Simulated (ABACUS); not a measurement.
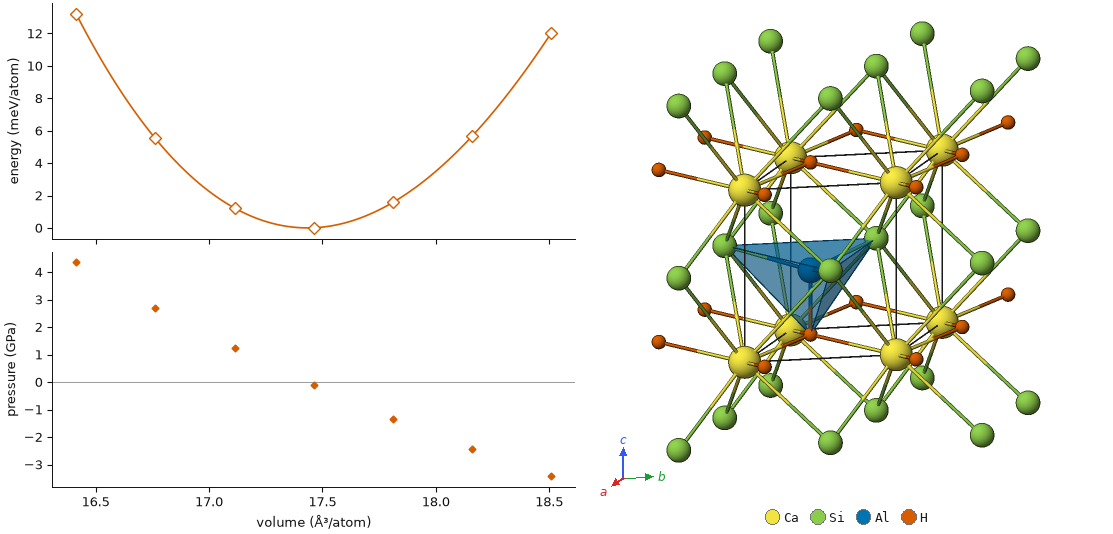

Figure. Energy and pressure against volume for CaAlSiH, space group P3m1 (No. 156). The conventional cell is drawn beside the plot.

A third-order Birch–Murnaghan fit gives V0 = 17.43 Å³/atom, B0 = 64.2 GPa and B′ = 3.9. The energy is 13.20 meV/atom at volume 16.41 Å³/atom and 12.05 meV/atom at 18.51 Å³/atom; the lowest computed point is at volume 17.46 Å³/atom (0.01 meV/atom). The pressure falls from 4.35 GPa at volume 16.41 Å³/atom to −3.43 GPa at 18.51 Å³/atom, and changes sign near 17.43 Å³/atom.

Calculation (ABACUS 3.10.1): DFT in plane waves or numerical atomic orbitals with pseudopotentials, no spin polarisation; energies at scaled volumes of the given cell, shape and fractions fixed, counted from the fit's minimum, third-order Birch-Murnaghan fit. Level: PBE.

- k mesh: 8×8×6
- occupations: Fermi–Dirac
- smearing width: 0.05 eV
- potentials: PseudoDojo NC SR 0.4.1 PBE standard
- wave cutoff: 993.2 eV
- density cutoff: 3973 eV
- program settings: basis pw

Cell as given: a = 4.143 Å, b = 4.143 Å, c = 4.698 Å, α = 90.00°, β = 90.00°, γ = 120.00°; 4 atoms.

Keep in mind: the atomic fractions, and in a volume scan the shape, are frozen while scaling, which makes layered, chain and framework solids too stiff.

Cost: 8 timed runs behind this (PBE equation of state; inputs of 4 atoms) needed 14 s to 1.7 min of wall time each (median 15 s), on 4 MPI ranks of Intel Xeon Platinum 8488C (Sapphire Rapids). Launch command: `OMP_NUM_THREADS=1 mpirun -np 4 abacus > log`. The hosts were shared with other jobs.
